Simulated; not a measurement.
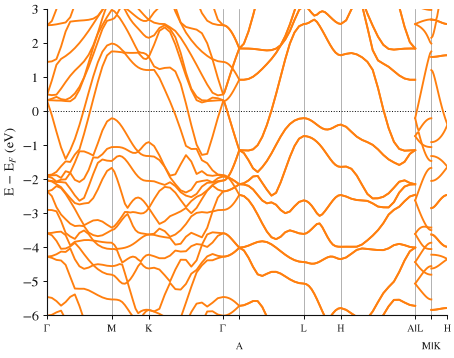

Band structure. Energies are counted from the Fermi level.

Which system does the plot belong to?
A. MoGe₂, space group I4/mmm (No. 139), 3 atoms in the primitive cell (a = 3.320 Å, c = 8.186 Å (tetragonal axes)); LDA
B. Re₂C, space group P6_3/mmc, 6 atoms in the cell (a = 2.856 Å, c = 9.863 Å (hexagonal axes)); PBEsol
C. MoN₂, space group C2/m (No. 12), 6 atoms in the primitive cell (a = 5.68 Å, b = 5.68 Å, c = 4.19 Å, α = 110.97°, β = 110.97°, γ = 38.42°); PBEsol

Answer. B. A metal: 3 bands cross the Fermi level along this path. Bands cross the Fermi level on Γ–M, K–Γ, Γ–A, A–L, H–A, L–M and K–H, and not on M–K and L–H. At L the nearest levels lie 0.21 eV below and 2.55 eV above the Fermi level. A hexagonal (primitive) lattice: the path Γ–M–K–Γ–A–L–H–A|L–M|K–H runs through the special points of its Brillouin zone.

Computed with an electronic-structure code: PBEsol, built-in PAW, no spin polarisation, no spin-orbit coupling, 11×11×3 k mesh, 420 eV cutoff, Fermi-Dirac smearing of 0.05 eV.

Spin-orbit coupling is left out, which matters for Re. The PAW data sets were made with another functional. The cell is at −8 GPa in this functional. The cell is a database's computed one.

Run times: 3 timed runs behind this (inputs of 3 to 6 atoms) took 7.8 to 38 s of wall time each, on 1 to 2 threads of Arm Neoverse V1 or Intel Xeon at 2.3 GHz. Of these: LDA band structure (3 atoms), 7.8 s on 2 threads; PBEsol band structure (6 atoms), 15 s on one thread. Each time covers all that its run computed. The hosts were shared, and the program was a development build.
